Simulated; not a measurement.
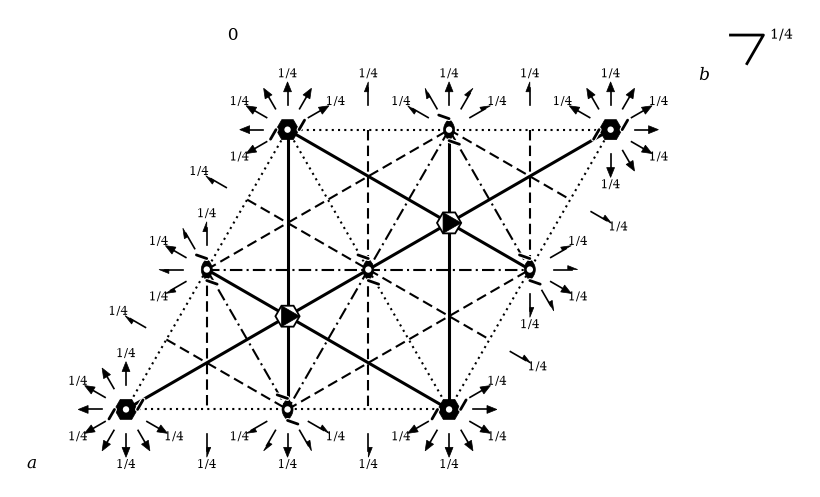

Symmetry elements of a space group, projected down c, computed from the operations of a computed or model structure of composition Al.

Symbols follow the International Tables: origin at the upper left, the third axis towards the viewer; heavy, dashed, dotted, dash-dotted and dash-dot-dot lines are mirror, in-plane glide, out-of-plane glide, diagonal (n; with arrows d) and double (e) glide planes seen edge on; arrows at the rim are 2 (full head) and 2₁ (half head) axes in the plane; the corner sign is a plane parallel to the page; fractions are heights. Handed screw axes carry their printed symbol instead of tails.

Q: Which space group is it?

A: P6₃/mmc, No. 194; primitive hexagonal, point group 6/mmm, 24 general positions a cell.

Q: List the elements shown.

A: −6 axes along c at (1/3, 2/3), (2/3, 1/3); 6₃ axes along c at (0, 0); 2₁ axes along c at (0, 1/2), (1/2, 0), (1/2, 1/2); inversion centres at (0, 0), (0, 1/2), (1/2, 0), (1/2, 1/2); mirror planes holding c and [1 2 0] or [2 1 0] or [−1 1 0]; in-plane glide planes holding c and [1 2 0] or [2 1 0] or [−1 1 0]; c glide planes normal to a*, at x = 0; n glide planes normal to a*, at x = 1/2; c glide planes normal to b*, at y = 0; n glide planes normal to b*, at y = 1/2; c glide planes holding c and [1 1 0]; diagonal glide planes holding c and [1 1 0]; a mirror plane normal to c at height 1/4; 2 axes along [1 1 0] at height 0; 2 axes along [1 2 0] at height 1/4; 2 axes along [2 1 0] at height 1/4; 2 axes along [−1 1 0] at height 1/4; 2 axes along a at height 0; 2 axes along b at height 0; 2₁ axes along [1 1 0] at height 0; 2₁ axes along [1 2 0] at height 1/4; 2₁ axes along [2 1 0] at height 1/4; 2₁ axes along [−1 1 0] at height 1/4; 2₁ axes along a at height 0; 2₁ axes along b at height 0. Heights repeat every half period; positions are (a, b) fractions, modulo 1.

Q: Write the general positions (in any order).

A: x, y, z; −x, −y, −z; x−y, x, z+1/2; −x+y, −x, −z+1/2; −y, x−y, z; y, −x+y, −z; −x, −y, z+1/2; x, y, −z+1/2; −x+y, −x, z; x−y, x, −z; y, −x+y, z+1/2; −y, x−y, −z+1/2; −y, −x, −z+1/2; y, x, z+1/2; −x, −x+y, −z; x, x−y, z; −x+y, y, −z+1/2; x−y, −y, z+1/2; y, x, −z; −y, −x, z; x, x−y, −z+1/2; −x, −x+y, z+1/2; x−y, −y, −z; −x+y, y, z

The PBE cell relaxation behind this (4 atoms in its input) took 35 s on one thread (processor not recorded). The program was a development build.
